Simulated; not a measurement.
## A series of single points on TiAl

System: TiAl (P4/mmm, 2 atoms in the cell).
Method: DFT PBE, scalar-relativistic, plane waves, PAW, no spin polarisation.

The 5 runs differ only in the geometry, by a strain of the cell at fixed fractional positions. Against run 3, the strain is εzz = η. The structure derives from a Materials Project entry.

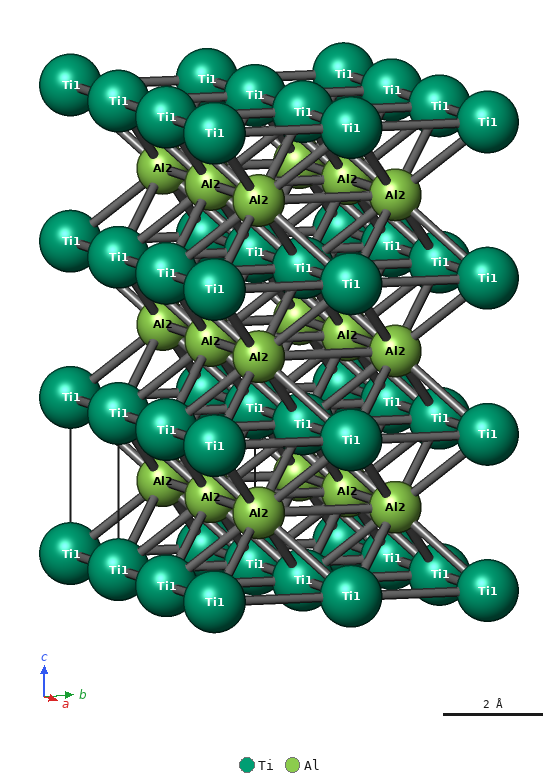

Figure 1. The structure of run 3 (ball-and-stick view of the cell of the calculation, repeated 3 × 2 × 3, seen slightly off an axis; atoms are numbered from 1 in the order of the input).

**Input of run 3**
```yaml
crystal:
  lattice:
    - [2.92473888, 0.0, 0.0]
    - [0.0, 2.92473888, 0.0]
    - [0.0, 0.0, 3.179064]
  atoms:
    - { symbol: Ti, position: [0.0, 0.0, 0.0] }
    - { symbol: Al, position: [0.5, 0.5, 0.5] }
basis:
  ecutwfc: 420
kpoints:
  mp_grid: { grid: [16, 16, 16] }
hamiltonian:
  xc: pbe
scf:
  occupations: { method: gaussian, width: 0.15 }
output:
  forces: true
  stress: true
  eigenvalues: true
```

Run 4 differs from it as follows:
```diff
-    - [0.0, 0.0, 3.179064]
+    - [0.0, 0.0, 3.30622656]
```

**Results, with one run withheld**

| run | strain parameter η (%) | free energy per atom, from the lowest run given (meV) | pressure (GPa) |
| --- | --- | --- | --- |
| 1 | −8.0000 | 440.94 | 47.40 |
| 2 | −4.0000 | 295.75 | 36.52 |
| 3 | 0.0000 | 175.90 | 27.43 |
| 4 | 4.0000 | ? | ? |
| 5 | 8.0000 | 0.00 | 13.35 |

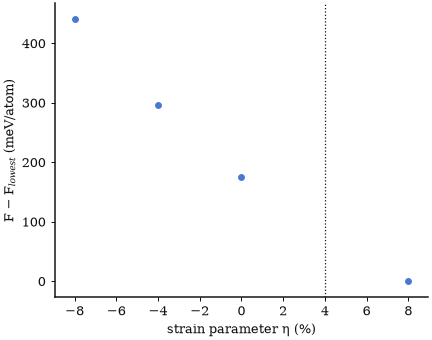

Figure 2. Free energy per atom of the runs given; the dotted line marks run 4.

Fit the runs given and predict run 4.

A quadratic polynomial in the coordinate, fitted to the 4 runs given, misses them by at most 0.89 meV per atom. With x = η + 1.0000, it reads F = 203.47 − 28.941 x + 0.70509 x² (meV per atom). At run 4 it gives 76.39 meV per atom, and the run itself gives 77.78. The fit has no minimum inside this range.

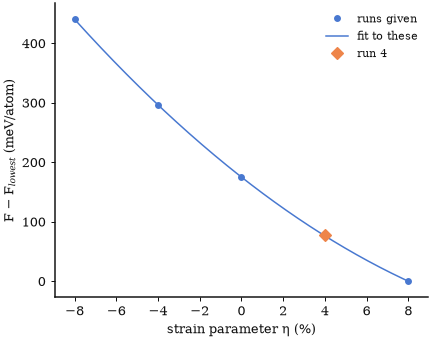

Figure 3. The fit and the withheld run.

**Output, shortened to warnings, some set-up lines, iterations and results (run 4)**
```
Basis set: ecut = 420 eV, 543 PW (Γ), exchange–correlation on 40×40×48 points (8 copies of the dense FFT grid, shifted against one another)
Symmetry: 16 space group operations
k-points: 405 of 4096
Initial density: superposition of atomic densities (neutral atoms: chi_scale 0, normalization atom), corrected by the library's trained network
[...]
SCF iter   1: F=—  HF=-3037.560980 eV  |F-HF|=—  |Δ(HF+E_count)|=         —  Δρ=6.77e-3  dr2=1.91e-2  ethr=1.77e-3  ⟨swp⟩=5.0  Hψ=24688  notcnv=0
SCF iter   2: F=—  HF=-3037.558367 eV  |F-HF|=—  |Δ(HF+E_count)|=   2.61e-3  Δρ=4.44e-3  dr2=8.86e-3  ethr=1.27e-4  ⟨swp⟩=1.0  Hψ=8100  notcnv=0
SCF iter   3: F=—  HF=-3037.556246 eV  |F-HF|=—  |Δ(HF+E_count)|=   2.12e-3  Δρ=3.78e-4  dr2=3.04e-5  ethr=5.90e-5  ⟨swp⟩=2.1  Hψ=5777  notcnv=0
SCF iter   4: F=—  HF=-3037.556262 eV  |F-HF|=—  |Δ(HF+E_count)|=   1.59e-5  Δρ=1.09e-4  dr2=2.61e-6  ethr=2.03e-7  ⟨swp⟩=2.1  Hψ=7600  notcnv=0
SCF iter   5: F=—  HF=-3037.556262 eV  |F-HF|=—  |Δ(HF+E_count)|=   3.43e-7  Δρ=2.73e-5  dr2=1.67e-7  ethr=1.74e-8  ⟨swp⟩=2.3  Hψ=6916  notcnv=0
SCF iter   6: F=-3037.556262 eV  HF=-3037.556262 eV  |F-HF|=2.02e-10  |Δ(HF+E_count)|=   1.82e-8  Δρ=2.59e-6  dr2=7.37e-10  ethr=6.67e-10  ⟨swp⟩=5.2  Hψ=19930  notcnv=0
SCF 1 converged in 6 iterations: F = -3037.556262 eV  dr2 = 7.37e-10
SCF converged after 6 iterations
Free energy (F): -3037.556262 eV
Harris-Foulkes:  -3037.556262 eV  (|F-HF|=2.02e-10)
Internal energy: -3037.531635 eV  (E = F + TS)
E sigma→0 (E₀):  -3037.543949 eV
Entropy (-TS):   -0.024627 eV (-12.313 meV/atom)
Fermi energy:    13.124255 eV
--- Per-component energies (eV) ---
  E_band       = -134.979715
  E_kinetic    = 302.468247
  E_local      = -962.070701  (includes V_loc(G=0)·N_el)
  E_nonlocal   = 20.122009
  E_hartree    = 417.755485
  E_xc         = -139.884029
  E_vxc        = -154.451321  (∫ρ·V_xc dr)
  E_paw        = -1516.507713  (= ΣΔE_a)
  E_vpaw       = -176.558963  (= ΣTr[D̂ρ^β])
  E_aug_tail   = 0.000115  (compensation charges beyond the density's cutoff)
  E_ewald      = -1159.415048
  E_smearing   = -0.024627  (= −TS)
  E_closure    = 0.000000  (closes the sum)
  Σ components = -3037.556262   (vs F -3037.556262, Δ=0.00e0)
--- Forces (eV/Å), atoms counted from 1 ---
  atom   1  Ti    -0.00000000    -0.00000000     0.00000000
  atom   2  Al     0.00000000     0.00000000     0.00000000
  max |Σ_I F_I| component: 0.00e0 eV/Å
--- Stress (GPa, compression-positive) ---
       16.756471       0.000000       0.000000
        0.000000      16.756471       0.000000
        0.000000       0.000000      25.878056
  P = ⅓ Tr σ = 19.7970 GPa (197.970 kbar)
```

Time and hardware: 5 timed runs behind this (PBE single point; inputs of 2 atoms) took 1.7 to 4.4 s of wall time each (median 4.2 s), on one thread (processor not recorded). The program was a development build.
